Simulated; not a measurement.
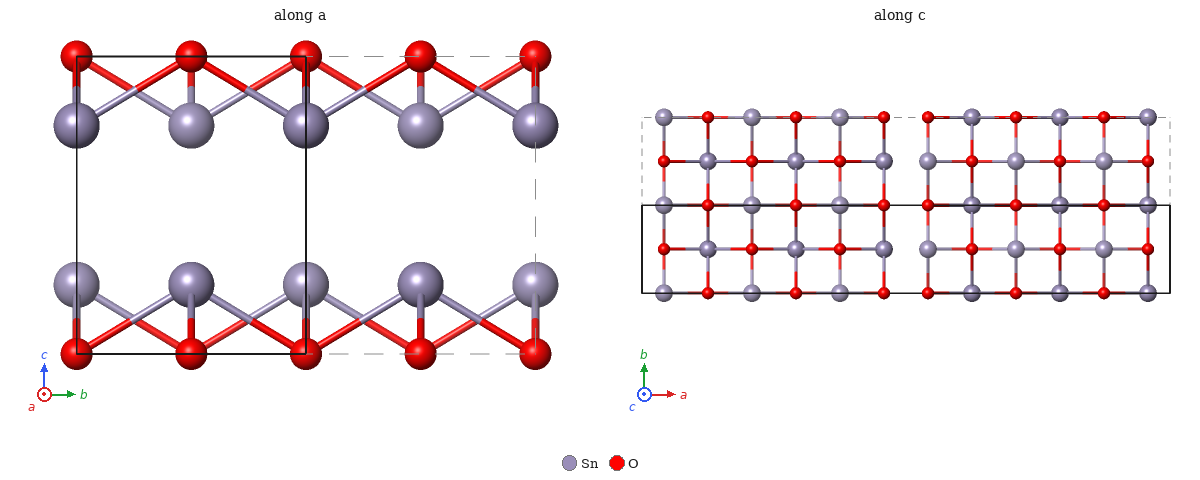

View along the a axis and along the c axis, drawn as a ball-and-stick model. Shown are 1×2×1 repeats of the conventional unit cell, one of them outlined in solid lines.

SnO, space group C2/m (No. 12), a = 22.86 Å, b = 3.81 Å, c = 4.94 Å, α = 90.00°, β = 90.00°, γ = 90.00°.

Electronic-structure method: DFT r2SCAN, scalar-relativistic, plane waves, PAW. Parameters: wavefunction cutoff 500 eV, k-points about 0.19 Å⁻¹ apart, Gaussian smearing of 0.03 eV, no spin polarisation.

What does the calculation say: metal or gapped?

No gap: in this calculation bands cross the Fermi level.

Which way would the volume go on relaxing?

The computed pressure is 1.5 GPa (compressed: it would expand). The stress isn't hydrostatic: its largest component is 8.7 GPa in size.

Provenance: a structure listed in the Materials Project. The cell was then strained or its atoms displaced on purpose. A calculation with the program used it as input.

At this level of theory the run's own cell isn't at rest (forces up to 6.3 eV/Å), so its distances can differ from those at equilibrium, the more so the softer the solid.

Run time: the r2SCAN single point behind this (12 atoms in its input) took 26 s of wall time on 2 threads of AMD EPYC 9R45 (Zen 5), with a peak memory of 1.7 GiB. Launch command: `dft run input.yaml --threads 2 --pin off --max-ram 5120MiB --backend cpu --events-out ev --progress --plain --runs-dir out`. The host was shared, and the program was a development build.
